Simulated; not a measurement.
Input file:

```
crystal:
  lattice:
    - [3.7394152725, 0.0, 0.0]
    - [0.0, 3.7394152725, 0.0]
    - [0.0, 0.0, 3.7394152725]
  atoms:
    - { symbol: Mg, position: [0.0, 0.0, 0.0] }
    - { symbol: Tl, position: [0.5, 0.5, 0.5] }
basis:
  ecutwfc: 420
kpoints:
  mp_grid: { grid: [12, 12, 12] }
hamiltonian:
  xc: pbesol
scf:
  occupations: { method: gaussian, width: 0.1 }
output:
  forces: true
  stress: true
  eigenvalues: true
  write_density: true
  write_potential: true
  elf: true
  volumetric_format: npy
```

Run with:

```sh
dft run input.yaml --threads 1 --pin off --max-ram 2560MiB --backend cpu --events-out ev --progress --plain --runs-dir out
```

Below, planes, directions and counts refer to the conventional cell (a = 3.74 Å, b = 3.74 Å, c = 3.74 Å, α = 90.00°, β = 90.00°, γ = 90.00°).

Space group Pm-3m; changed on purpose from its base cell (volume × 1.10); computed pressure about −3 GPa in this cell; computed without spin polarisation.

These are results of an electronic-structure code, DFT PBEsol, scalar-relativistic, plane waves, PAW, not measurements.

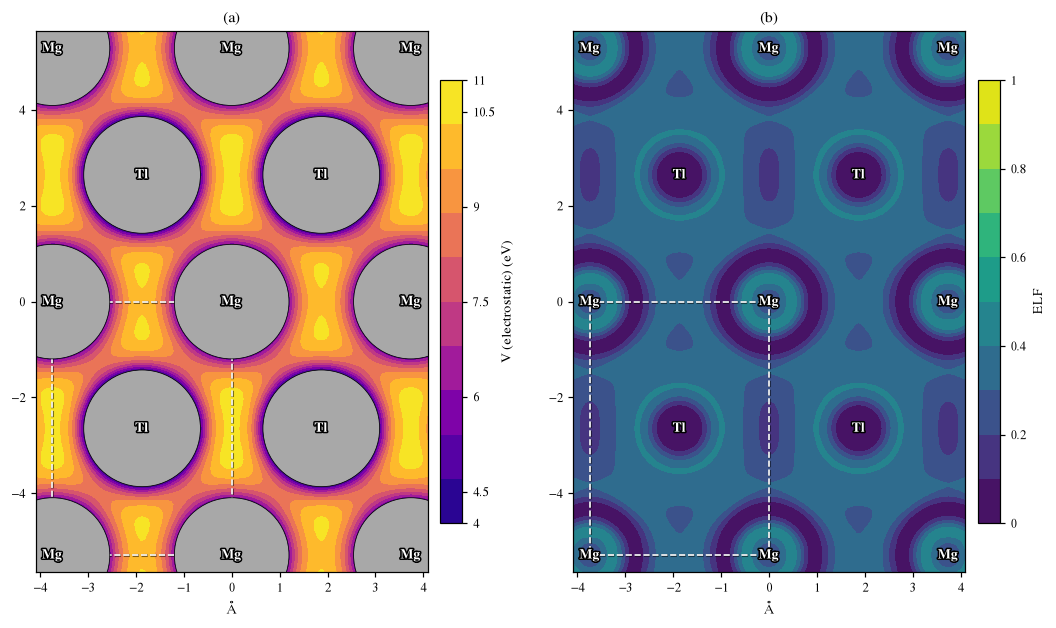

MgTl. (a) electrostatic potential (local pseudopotential plus Hartree) felt by an electron; (b) electron localisation function on the (110) plane of the conventional cell. Grey discs cover the atomic cores in the potential map.

> What does the map show?

- The plane passes through Mg and Tl nuclei.
- Mg–Tl (3.24 Å): the ELF is about 0.35 at the midpoint.
- Outside the cores the potential energy rises away from the atoms and is highest about 1.9 Å from the nearest atoms; its zero is arbitrary.

> Metal or insulator at this level of theory?

It has no gap at the Fermi level at this level of theory.

The PBEsol single point behind this (2 atoms in its input) took 5 s on one thread of Arm Neoverse V1, with a peak memory of 0.34 GiB. The host was shared with other jobs. The program was a development build.
